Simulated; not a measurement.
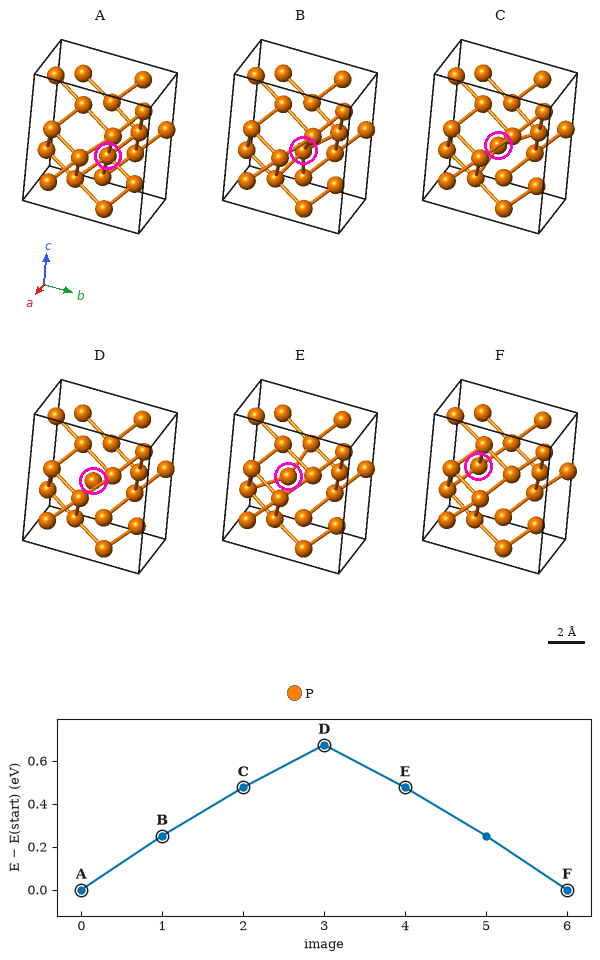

A nudged-elastic-band calculation for a defect cell of composition P with a P vacancy (19 atoms in the cell). Images are numbered from 0 (start) to 6 (end). Frames A to F are images 0, 1, 2, 3, 4, 6. A ball-and-stick model of the reduced simulation cell (origin moved), seen slightly off an axis. The moving atom is ringed, with any periodic copies. Lengths and directions refer to the drawn axes. Bonds to atoms that aren't drawn are left out.

All numbers below come from DFT PBE+D3(BJ), scalar-relativistic, plane waves, PAW.

The input:
```yaml
crystal:
  lattice:
    - [4.814520531, -2.4072602655, 4.8147372112]
    - [-2.4072602655, -4.814520531, -4.8147372112]
    - [2.4072602655, 4.814520531, -4.8147372112]
  atoms:
    - { symbol: P, position: [0.2061223929, 0.8042934384, 0.4022080456] }
    - { symbol: P, position: [0.1928417169, 0.5451125179, 0.1477291989] }
    - { symbol: P, position: [-0.002616681, 0.7522708011, 0.7451125179] }
    - { symbol: P, position: [0.0020853929, 0.4977919544, 0.5039143473] }
    - { symbol: P, position: [0.0043998069, 0.2609726351, 0.2434271718] }
    - { symbol: P, position: [0.0020853929, -0.0018289545, 0.0042934384] }
    - { symbol: P, position: [0.802616681, 0.9477291989, 0.3548874821] }
    - { symbol: P, position: [0.7979146071, 0.7018289545, 0.0957065616] }
    - { symbol: P, position: [0.5938776071, 0.8957065616, 0.6977919544] }
    - { symbol: P, position: [0.6175454633, 0.6565728282, 0.4609726351] }
    - { symbol: P, position: [0.5938776071, 0.3960856527, 0.1981710455] }
    - { symbol: P, position: [0.4, 0.5943893674, 0.7943893674] }
    - { symbol: P, position: [0.4, 0.35, 0.55] }
    - { symbol: P, position: [0.4, 0.1056106326, 0.3056106326] }
    - { symbol: P, position: [0.2061223929, 0.3039143473, 0.9018289545] }
    - { symbol: P, position: [0.1824545367, 0.0434271718, 0.6390273649] }
    - { symbol: P, position: [0.7956001931, 0.4390273649, 0.8565728282] }
    - { symbol: P, position: [0.7979146071, 0.2022080456, 0.5960856527] }
    - { symbol: P, position: [0.6071582831, 0.1548874821, 0.9522708011] }
basis:
  ecutwfc: 420
kpoints:
  mp_grid: { grid: [4, 4, 4] }
hamiltonian:
  xc: pbe
  dispersion: d3bj
scf:
  occupations: { method: gaussian, width: 0.1 }
output:
  forces: true
neb:
  images: 5
  f_tol: 0.05
  max_iterations: 60
  order_check: false
  final_atoms:
    - { symbol: P, position: [0.2020853986, 0.7977919653, 0.4039143561] }
    - { symbol: P, position: [0.2043998155, 0.5609726416, 0.1434271739] }
    - { symbol: P, position: [-0.0043998155, 0.7390273584, 0.7565728261] }
    - { symbol: P, position: [-0.0020853986, 0.5022080347, 0.4960856439] }
    - { symbol: P, position: [0.0026166695, 0.2477291981, 0.2548874714] }
    - { symbol: P, position: [-0.0020853986, 0.0018289576, -0.0042934332] }
    - { symbol: P, position: [0.8175454676, 0.9565728261, 0.3609726416] }
    - { symbol: P, position: [0.7938776092, 0.6960856439, 0.0981710424] }
    - { symbol: P, position: [0.6, 0.894389373, 0.694389373] }
    - { symbol: P, position: [0.6, 0.65, 0.45] }
    - { symbol: P, position: [0.6, 0.405610627, 0.205610627] }
    - { symbol: P, position: [0.4061223908, 0.6039143561, 0.8018289576] }
    - { symbol: P, position: [0.3824545324, 0.3434271739, 0.5390273584] }
    - { symbol: P, position: [0.4061223908, 0.1042934332, 0.3022080347] }
    - { symbol: P, position: [0.2020853986, 0.2981710424, 0.9042934332] }
    - { symbol: P, position: [0.1973833305, 0.0522708019, 0.6451125286] }
    - { symbol: P, position: [0.8071582733, 0.4548874714, 0.8522708019] }
    - { symbol: P, position: [0.7938776092, 0.1957065668, 0.5977919653] }
    - { symbol: P, position: [0.3928417267, -0.1548874714, 1.0477291981] }
```

Launched with:
```bash
dft run input.yaml --threads 4 --pin off --max-ram 9216MiB --backend cpu --events-out ev --progress --plain --runs-dir out
```

Q: Read off the barrier and say what moves.

A: The two ends have the same energy, and the highest point, image 3, lies 0.67 eV above the start. It is a vacancy jump: a nearby atom moves into the empty site and leaves its own site empty. A P atom travels furthest, 2.47 Å from end to end, along [−2 −3 1], on a straight line. At the highest image its nearest neighbour (P) is 2.67 Å away, against 2.28 Å at the start, and the surrounding atoms stand up to 0.13 Å off the mean of their end positions. Breaking: 5 P–P (2.28–2.53 → 3.45–4.87 Å). Forming: 5 P–P (3.45–4.87 → 2.28–2.53 Å). The band converged in 6 iterations, with a climbing image at the top.

Limits of the set-up: the periodic images lie only 7.2 Å apart, so the values are limited by the cell's size.

The run took 9 min on 4 threads of Arm Neoverse V2 (shared host), peak memory 2.9 GiB.
